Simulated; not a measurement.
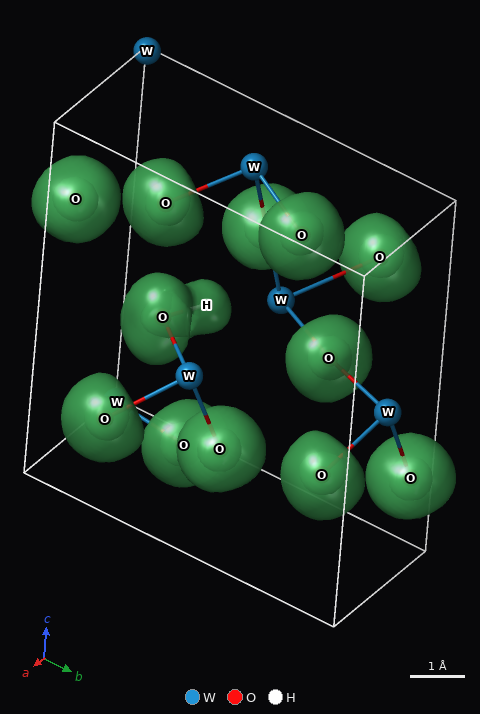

*HW4O12 (cell charge +1, with a compensating background) (cell with a defect). Isosurface of the electron localisation function at 0.75 (green), seen slightly off an axis. Only the valence region is drawn (cores and ρ < 0.01 e/Å³ removed). Sticks mark near contacts.*

Method: DFT PBE, scalar-relativistic, plane waves, PAW.

Input file:

```
crystal:
  lattice:
    - [-3.8261309331, 3.8261309331, 3.8261309331]
    - [3.8261309331, -3.8261309331, 3.8261309331]
    - [3.8261309331, 3.8261309331, -3.8261309331]
  atoms:
    - { symbol: W, position: [0.0, 0.5, 0.5] }
    - { symbol: W, position: [0.5, 0.0, 0.5] }
    - { symbol: W, position: [0.5, 0.5, 0.0] }
    - { symbol: W, position: [0.0, 0.0, 0.0] }
    - { symbol: O, position: [0.25, 0.75, 0.5] }
    - { symbol: O, position: [0.75, 0.25, 0.5] }
    - { symbol: O, position: [0.75, 0.75, 0.0] }
    - { symbol: O, position: [0.25, 0.25, 0.0] }
    - { symbol: O, position: [0.25, 0.5, 0.75] }
    - { symbol: O, position: [0.75, 0.0, 0.75] }
    - { symbol: O, position: [0.75, 0.5, 0.25] }
    - { symbol: O, position: [0.25, 0.0, 0.25] }
    - { symbol: O, position: [0.0, 0.75, 0.75] }
    - { symbol: O, position: [0.5, 0.25, 0.75] }
    - { symbol: O, position: [0.5, 0.75, 0.25] }
    - { symbol: O, position: [0.0, 0.25, 0.25] }
    - { symbol: H, position: [0.5205579885, 0.49939558, 0.506809484] }
total_charge: 1
basis:
  ecutwfc: 420
  xc_grid: 2
kpoints:
  mp_grid: { grid: [3, 3, 3], shift: [0.0, 0.0, 0.0] }
hamiltonian:
  xc: pbe
scf:
  occupations: { method: gaussian, width: 0.02 }
output:
  forces: true
  stress: false
  eigenvalues: true
  write_density: true
  write_potential: true
  elf: true
  volumetric_format: npy
relax:
  adjacent_minimum: "off"
  f_tol: 0.02
  max_steps: 60
```

Command:

```sh
dft run input.yaml --threads 4 --pin off --max-ram 10240MiB --backend cpu --events-out ev --progress --plain --runs-dir out
```

The fields are those of the run's last geometry, not of the input's.

Describe the localisation domains.

The ELF exceeds this value in eleven regions wrapped around O (the valence shell of each) and one joined region spread over several atoms (H, O), in which their bonds and any lone pairs are merged, counted in one cell of 17 atoms. Regions shared between cells count once.

Values along the shortest contacts:
O–H (0.98 Å): the ELF climbs to about 1 towards the hydrogen, as it does in any bond to H; a covalent bond by its length. W–O (1.78 Å): the ELF peaks at about 0.75 in the valence shell of O, 0.5 Å from its nucleus, and drops to about 0.30 between the two atoms.

Metal or insulator at this level of theory?

It is gapped, with a Kohn–Sham gap of 1.8 eV on the k-point mesh, an upper bound to the gap of this method.

A run of the PBE relaxation behind this (17 atoms in its input) took 2.9 min on 4 threads of Arm Neoverse V2, with a peak memory of 0.8 GiB. The host was shared, and the program was a development build.
